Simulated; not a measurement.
System: TiCo, space group Pm-3m (No. 221).

Starting cell:
```xyz
2
Lattice="2.9856 0.0000 0.0000 0.0000 2.9856 0.0000 0.0000 0.0000 2.9856" Properties=species:S:1:pos:R:3 pbc="T T T"
Ti    0.0000    0.0000    0.0000
Co    1.4928    1.4928    1.4928
```

Calculation: energy, stress and cell of a relaxed crystal along a series of strains, atoms and what the cell freedom names relaxed within the symmetry; stress is positive in compression; plane waves with PAW datasets, Γ-centred k mesh; energies extrapolated to zero smearing. Level: PBE, collinear spin. The state reached is ferromagnetic.

- wave cutoff: 420 eV
- k mesh: 18×18×18
- occupations: Gaussian
- smearing width: 0.1 eV
- strain kind: stretch along c with a and b held
- cell freedom: cell held, only c stretched

What does the calculation give for the energy change and stress zz against strain? The strain takes the values −3, −2, −1, 0, 1, 2, 3 %.

The energy rises on both sides of the starting structure, which is therefore the lowest of these points. The energy change is 10.33 meV/atom at strain −3 % and 9.16 meV/atom at 3 %; the lowest computed point is at strain 0 % (0.00 meV/atom), and no other minimum shows. The stress zz falls from 8.16 GPa at strain −3 % to −7.14 GPa at 3 %, and changes sign near 0 %. The solid is metallic at every point.

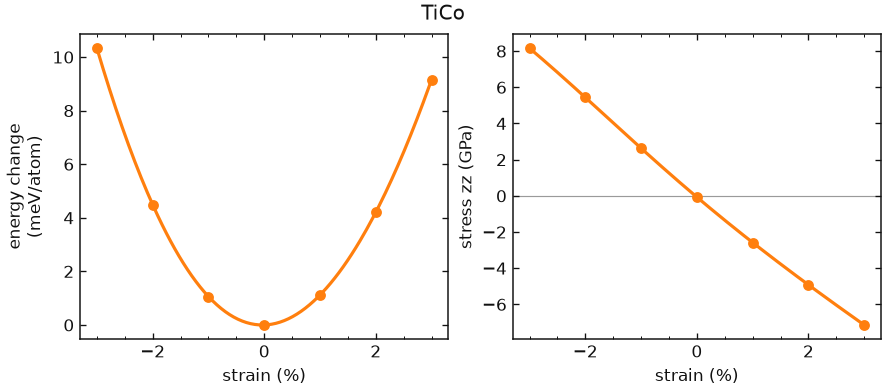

Cost: 7 timed runs behind this (PBE single point; inputs of 2 atoms) took 12 to 59 s of wall time each (median 56 s), on one thread of Intel Xeon 6975P-C (Granite Rapids) or Intel Xeon Platinum 8259CL (Skylake/Cascade Lake). Launch command: `dft run input.yaml --threads 1 --pin off --max-ram 2560MiB --backend cpu --events-out ev --progress --plain --runs-dir out`. The hosts were shared, so the times are rough. The program was a development build.
